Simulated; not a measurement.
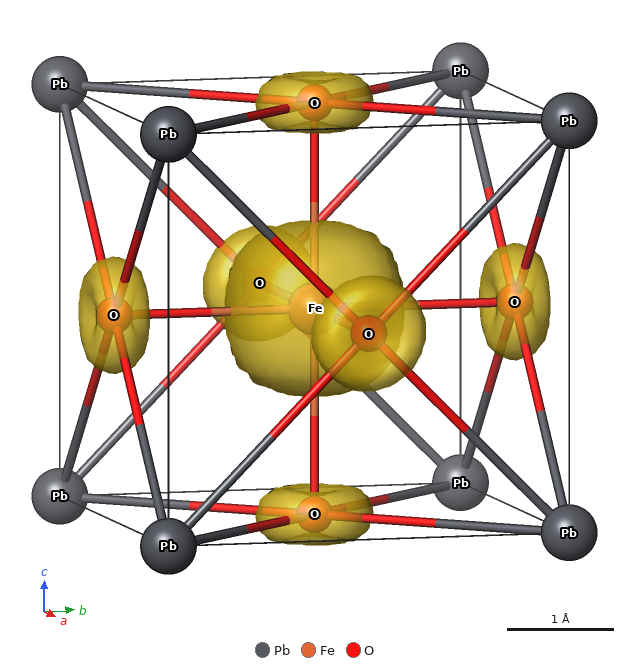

The picture shows: FePbO3. Isosurface of the spin density at +0.15 e/Å³ (yellow), seen slightly off an axis. Sticks mark near contacts.

Space group Pm-3m; a cell that goes back to a database of computed crystals (as listed there, or changed since), not necessarily the ambient phase; computed pressure about −13 GPa in this cell; spin-polarised.

The calculation used Kohn-Sham DFT of a periodic cell, PBEsol, built-in PAW.

The density is the valence pseudo-density of a PAW calculation; it isn't the true density close to the nuclei.

Describe the spin distribution.

The largest spin moments sit on Fe: +2.9 μB in one cell of 5 atoms, with smaller moments on other sites: O (up to +0.18 μB): parallel main moments, as the calculation's own cell holds one site of this kind. The cell of the calculation (5 atoms) carries 3.8 μB of net spin moment.

A run of the PBEsol band structure behind this (5 atoms in its input) needed 16 s of wall time on one thread of Intel Xeon at 2.3 GHz, with a peak memory of 0.48 GiB. The host was shared, so the time is rough. The program was a development build.
